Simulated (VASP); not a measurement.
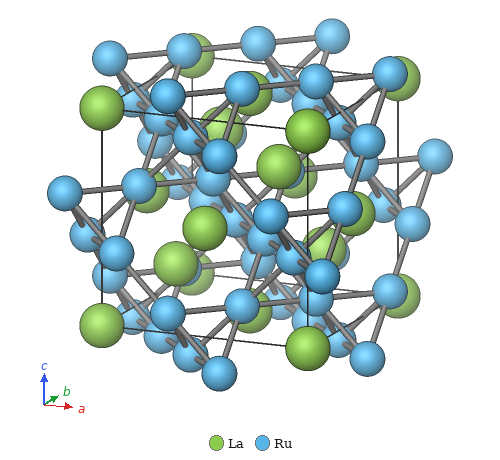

The compound is LaRu2 (space group Fd-3m, No. 227), taken as the end point of a relaxation with VASP Kohn-Sham DFT of a periodic cell, PBEsol with D3, VASP PAW PBE potentials, recommended (VASP).

Bonds are taken as Ru–Ru below 3 Å; La is left out of the net, as the electropositive filling of the structure; no other contact counts. Atoms with one bond or none are removed and atoms with two bonds are replaced by edges, until no such atom is left.

**What kind of net remains, and which atoms are its nodes?**

A uninodal 6-connected, three-periodic net: Ru is a 6-connected node.

**Name the underlying net.**

It is the crs net, known from the B net of the cubic Laves phase and of pyrochlore.

**Is the net interpenetrated?**

It is a single net, without interpenetration.

**Give the first six terms of the coordination sequence (nodes one, two, three … edges away).**

Ru: 6, 18, 48, 78, 126, 182.

**Give the point symbol of each node (shortest cycle at each angle).**

Ru: 3⁶·6⁶·7³.

The simplified net, drawn on the atoms' positions. Nodes are coloured by element. Short stubs are edges that leave the cut-out.

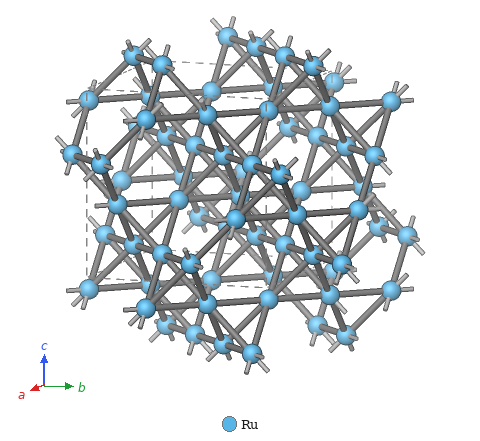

The PBEsol+D3 cell relaxation behind this (6 atoms in its input) needed 7.5 min of wall time on one MPI rank of AMD EPYC 9R45 (Zen 5). The command was `mpirun -np 1 vasp_std > vasp.out`. The host was shared, so the time is rough.
